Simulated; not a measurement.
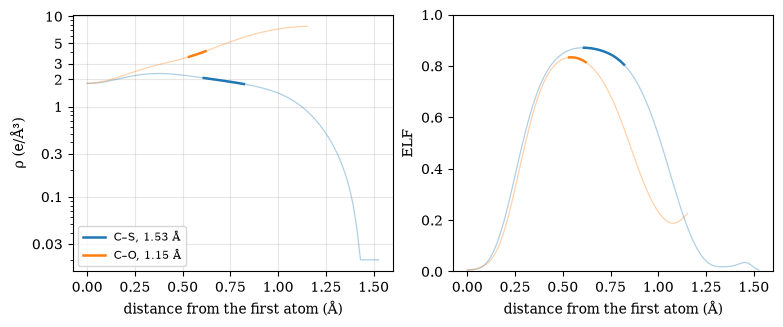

The picture shows: CSO. Valence electron density and electron localisation function along straight lines between neighbouring atoms. Thin, pale parts lie inside the atomic spheres.

Space group R3m; a cell that goes back to a database of computed crystals (as listed there, or changed since), not necessarily the ambient phase; not relaxed (largest force 1.7 eV/Å).

Computed with Kohn-Sham DFT of a periodic cell, LDA, built-in PAW.

In a PAW calculation such maps are meaningful between the atoms, not at the nuclei.

**What kind of bonding do the profiles show?**

C–S (1.53 Å): ρ at the midpoint is about 1.9 e/Å³; the ELF peaks at about 0.85 between the atoms: a covalent bond.
C–O (1.15 Å): ρ at the midpoint is about 3.8 e/Å³; the ELF peaks at about 0.85 between the atoms (inside overlapping PAW spheres, so only a guide); a short, multiple covalent bond.

Cost: the LDA single point behind this (3 atoms in its input) took 2.5 s of wall time on 2 threads of Arm Neoverse V2, with a peak memory of 0.34 GiB. The host was shared, and the program was a development build.
